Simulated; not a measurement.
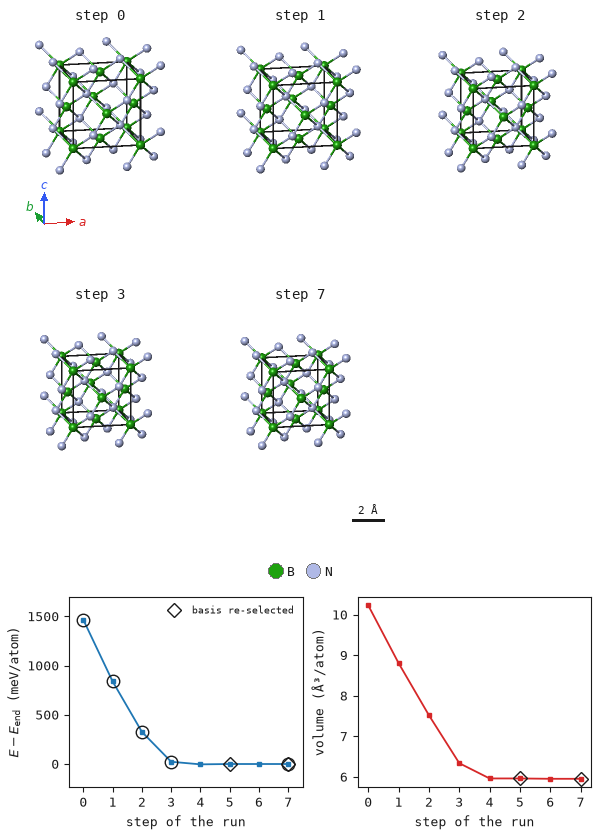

Frames of a relaxation of crystalline BN (a generated structure, set up in F-43m) (coarse preliminary run), marked on the history of the run. The picture is a ball-and-stick view of the conventional cell (4 times the calculation's cell), seen slightly off an axis. Lengths and directions refer to the drawn axes.

Case: As → N, Ga → B on all its sites, cell and atoms relaxed.

These are results of an electronic-structure code, DFT PBE, scalar-relativistic, plane waves, PAW, not measurements. Set-up: plane-wave cutoff 420 eV; k-point mesh 8 × 8 × 8; occupations gaussian; smearing width 0.1 eV; no spin polarisation; cell and atoms relaxed; force threshold 0.05 eV/Å; at most 60 steps.

> Describe the path.

The atoms keep their places relative to the cell (all moves are under 0.005 Å). Cell: a = b = c 4.342 → 3.625 Å (−16.5 %). Volume −41.8 %. Near-neighbour distances that change, for instance: B–N 1.880 → 1.570 Å. The space group stays F-43m (No. 216). Over 5 accepted moves (7 points after the start) the energy falls by 1465 meV per atom. All forces vanish by symmetry, so only the cell relaxes. The pressure goes from −70.06 to 0.00 GPa. At 2 points the geometry stayed and the basis and grid were re-selected for the new cell (energy shift of 3.5 meV per atom at most each time). Cost: 6.2 s on 1 thread of Intel(R) Xeon(R) Platinum 8375C CPU @ 2.90GHz (Ice Lake), on a shared host, peak memory 0.33 GiB. Energy changes below include the shifts from bases selected anew. From step 0 to 1: volume −13.9 %, energy −626 meV per atom. From step 1 to 2: volume −14.6 %, energy −512 meV per atom. From step 2 to 3: volume −15.7 %, energy −304 meV per atom. From step 3 to 7: volume −6.1 %, energy −22.7 meV per atom.

| step | E − E(0), meV/atom | pressure, GPa | volume, Å³/atom | note |
| --- | --- | --- | --- | --- |
| 0 | 0.00 | -70.06 | 10.230 |  |
| 1 | -626.27 | -68.34 | 8.805 |  |
| 2 | -1138.66 | -55.29 | 7.520 |  |
| 3 | -1442.29 | -19.96 | 6.338 |  |
| 4 | -1468.51 | 0.30 | 5.961 |  |
| 5 | -1465.00 | -0.53 | 5.961 | same geometry, new basis |
| 6 | -1465.07 | 0.01 | 5.953 |  |
| 7 | -1465.03 | 0.00 | 5.953 | same geometry, new basis |
